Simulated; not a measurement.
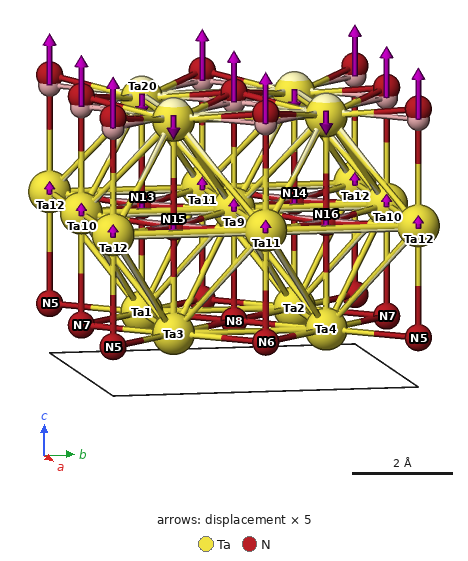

This is a constrained relaxation of a slab of composition TaN (cut from the Fm-3m phase). The starting structure is drawn faded, the final one solid; purple arrows show the displacements, magnified 5 times.

Style: ball-and-stick. Shown: the cell of the calculation, outlined in the plane, without the vacuum (origin shifted), slightly off an axis.

Case: clean slab, lower planes held. The slab is the (1 0 0) face of TaN. 8 atoms are held fixed.

Level of theory: DFT PBE, scalar-relativistic, plane waves, PAW.

Input file:
```yaml
crystal:
  lattice:
    - [6.2469625124, 0.0, 0.0]
    - [0.0, 6.2469625124, 0.0]
    - [0.0, 0.0, 20.4172695543]
  atoms:
    - { symbol: Ta, position: [0.5, 0.5, 0.3918251644] }
    - { symbol: Ta, position: [0.5, 0.0, 0.3918251644] }
    - { symbol: Ta, position: [0.0, 0.5, 0.3918251644] }
    - { symbol: Ta, position: [0.0, 0.0, 0.3918251644] }
    - { symbol: "N", position: [0.25, 0.25, 0.3918251644] }
    - { symbol: "N", position: [0.25, 0.75, 0.3918251644] }
    - { symbol: "N", position: [0.75, 0.25, 0.3918251644] }
    - { symbol: "N", position: [0.75, 0.75, 0.3918251644] }
    - { symbol: Ta, position: [0.75, 0.75, 0.5] }
    - { symbol: Ta, position: [0.75, 0.25, 0.5] }
    - { symbol: Ta, position: [0.25, 0.75, 0.5] }
    - { symbol: Ta, position: [0.25, 0.25, 0.5] }
    - { symbol: "N", position: [0.5, 0.5, 0.5] }
    - { symbol: "N", position: [0.5, 0.0, 0.5] }
    - { symbol: "N", position: [0.0, 0.5, 0.5] }
    - { symbol: "N", position: [0.0, 0.0, 0.5] }
    - { symbol: Ta, position: [0.0, 0.0, 0.6081748356] }
    - { symbol: Ta, position: [0.0, 0.5, 0.6081748356] }
    - { symbol: Ta, position: [0.5, 0.0, 0.6081748356] }
    - { symbol: Ta, position: [0.5, 0.5, 0.6081748356] }
    - { symbol: "N", position: [0.75, 0.75, 0.6081748356] }
    - { symbol: "N", position: [0.75, 0.25, 0.6081748356] }
    - { symbol: "N", position: [0.25, 0.75, 0.6081748356] }
    - { symbol: "N", position: [0.25, 0.25, 0.6081748356] }
basis:
  ecutwfc: 420
kpoints:
  mp_grid: { grid: [3, 3, 1] }
hamiltonian:
  xc: pbe
scf:
  occupations: { method: gaussian, width: 0.1 }
output:
  forces: true
  eigenvalues: true
  write_density: true
  write_potential: true
  elf: true
  volumetric_format: npy
relax:
  adjacent_minimum: "off"
  f_tol: 0.03
  max_steps: 70
  constraints: [{ sites: [0, 1, 2, 3, 4, 5, 6, 7] }]
efield:
  axis: 3
  dipole_correction: true
  ramp_width: 0.04
```

Command:
```bash
dft run input.yaml --threads 4 --pin off --max-ram 10240MiB --backend cpu --events-out ev --progress --plain --runs-dir out
```

Which element moves most?

Nitrogen: up to 0.21 Å, against 0.10 Å for tantalum.

What happened in the run?

The largest moves, 0.21 Å, are those of N21, N22, N23 and N24. N21 goes along the normal (+c). Largest moves by element: N 0.21 Å, Ta 0.10 Å. The lattice vectors keep their values. Some distances before and after: Ta10–N22 2.209 → 2.365 Å, Ta10–Ta17 3.123 → 3.015 Å, N5–Ta12 2.209 → 2.264 Å, N13–Ta20 2.209 → 2.160 Å. Among the angles between lasting bonds that change: Ta17–N22–Ta20 180.0° → 163.9°, Ta10–N22–Ta17 90.0° → 82.0°, Ta9–N16–Ta12 180.0° → 174.4°. The energy falls by 1.056 eV per cell of the calculation in 4 geometry steps. Largest force component left free by the constraints: 1.6 eV/Å at the start, 0.022 eV/Å at the end. The run took 29 s on 4 threads of Intel(R) Xeon(R) 6975P-C (Granite Rapids) (shared host), peak memory 1.6 GiB.
